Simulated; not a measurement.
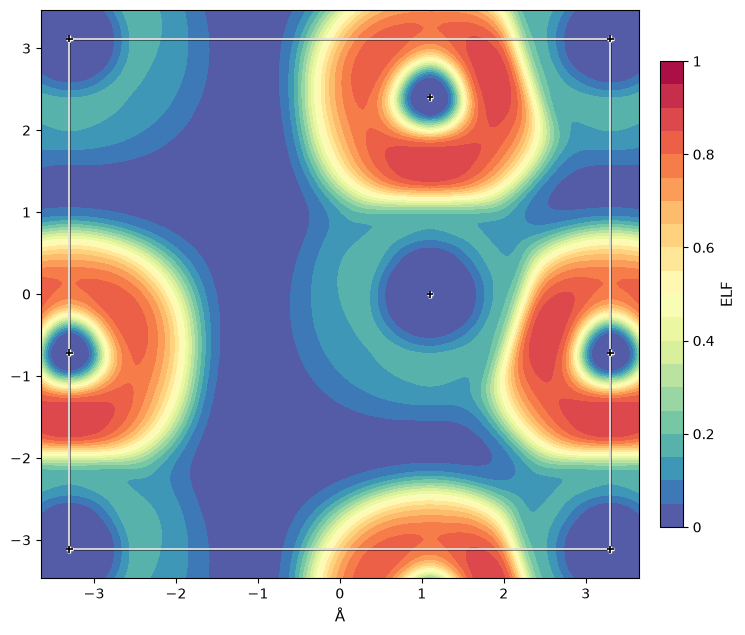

The electron localisation function on a plane through atoms (crosses mark nuclei in the plane).

Level of theory: DFT r2SCAN, scalar-relativistic, plane waves, PAW.

Candidates:
A. Mo₂N, a = 2.88 Å, b = 2.88 Å, c = 14.97 Å, α = 90.00°, β = 90.00°, γ = 120.00°. Space group R-3m; a structure from a database of computed crystals, not necessarily the ambient phase; computed without spin polarisation.
B. ZnS, a = 3.81 Å, b = 6.60 Å, c = 6.23 Å, α = 90.00°, β = 90.43°, γ = 90.00°. Space group Cc; changed on purpose from its base cell (strain +0.0075 x Voigt [0, 0, 0, 0, 1, 0], atoms carried along); not relaxed (largest force 0.3 eV/Å).
C. HgTe, a = 6.58 Å, b = 6.58 Å, c = 6.58 Å, α = 90.00°, β = 90.00°, γ = 90.00°. Space group F-43m.

> Which system is this?

Candidate B: ZnS on the (100) plane of the conventional cell, which holds Zn and S. Zn–S (2.31 Å): the ELF peaks at about 0.90 in the valence shell of S, 0.8 Å from its nucleus, and is about 0.60 at the midpoint. Zn–S (2.40 Å): the ELF peaks at about 0.90 in the valence shell of S, 0.9 Å from its nucleus, and is about 0.55 at the midpoint.

Wall times: r2SCAN single point (4 atoms), 21 s on one thread; r2SCAN cell relaxation (2 runs, 2 to 3 atoms), 28 s to 4.1 min each on 1 to 2 threads. They ran on Arm Neoverse V2 or Intel Xeon Platinum 8259CL (Skylake/Cascade Lake). Each time covers all that its run computed. The hosts were shared, so the times are rough. The program was a development build.
